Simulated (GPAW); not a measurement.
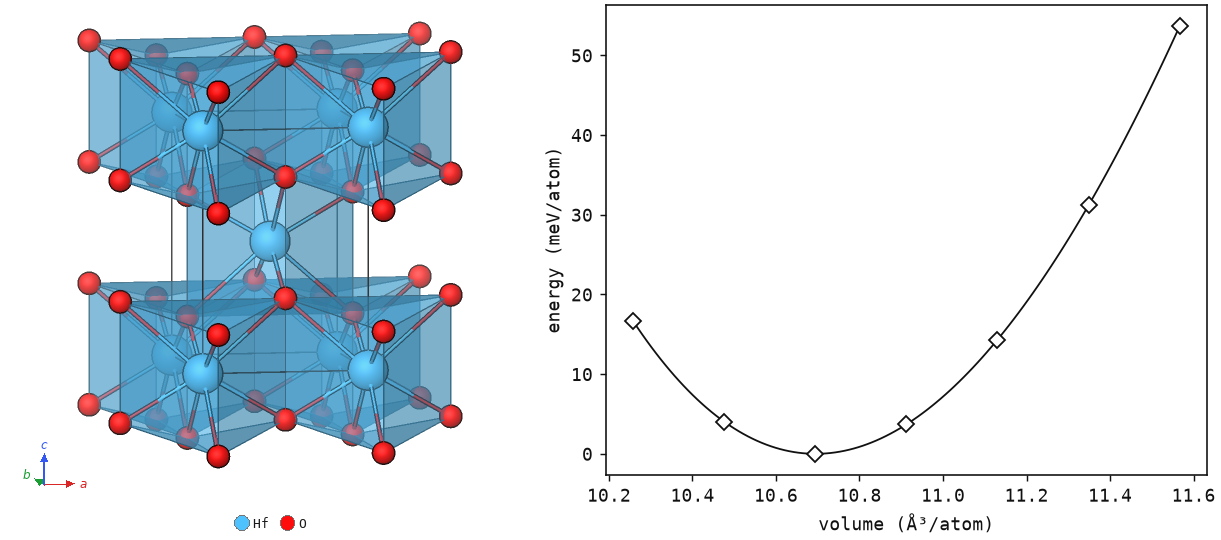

The picture above shows the energy against volume for HfO₂, space group P4_2/nmc (No. 137). The conventional cell is drawn beside the plot.

Starting cell:
```cif
data_structure
_symmetry_space_group_name_H-M 'P 1'
_symmetry_Int_Tables_number 1
_cell_length_a 3.5580
_cell_length_b 3.5580
_cell_length_c 5.1719
_cell_angle_alpha 90.000
_cell_angle_beta 90.000
_cell_angle_gamma 90.000
_cell_volume 65.47
loop_
_atom_site_label
_atom_site_type_symbol
_atom_site_fract_x
_atom_site_fract_y
_atom_site_fract_z
_atom_site_occupancy
Hf1 Hf 0.00000 0.00000 0.00000 1
Hf2 Hf 0.50000 0.50000 0.50000 1
O1 O 0.00000 0.50000 0.19721 1
O2 O 0.50000 0.00000 0.30279 1
O3 O 0.50000 0.00000 0.80279 1
O4 O 0.00000 0.50000 0.69721 1
```

How it was computed, with GPAW 26.7.0: PAW DFT in plane waves, on a grid or in atomic orbitals, no spin polarisation; energies at scaled volumes of the given cell, shape and fractions fixed, counted from the fit's minimum, third-order Birch-Murnaghan fit. Level: LDA.

```csv
setting,value
k mesh,5×5×4
occupations,Fermi–Dirac
smearing width,0.05 eV
potentials,GPAW PAW data sets (gpaw data 1.2.1)
wave cutoff,800 eV
program settings,basis pw
```

From this curve and the settings, what does the calculation give for the pressure at the same points?

The pressure falls from 12.52 GPa at volume 10.26 Å³/atom to −18.59 GPa at 11.57 Å³/atom, and changes sign near 10.69 Å³/atom.

| volume (Å³/atom) | pressure (GPa) |
| --- | --- |
| 10.26 | 12.52 |
| 10.48 | 5.85 |
| 10.69 | −0.14 |
| 10.91 | −5.52 |
| 11.13 | −10.35 |
| 11.35 | −14.70 |
| 11.57 | −18.59 |

Limits of the calculation: the atomic fractions, and in a volume scan the shape, are frozen while scaling, which makes layered, chain and framework solids too stiff.

Time and hardware: the LDA equation of state behind this (6 atoms in its input) took 3 min of wall time on one thread of Intel Xeon 6975P-C (Granite Rapids). The host was shared, so the time is rough.
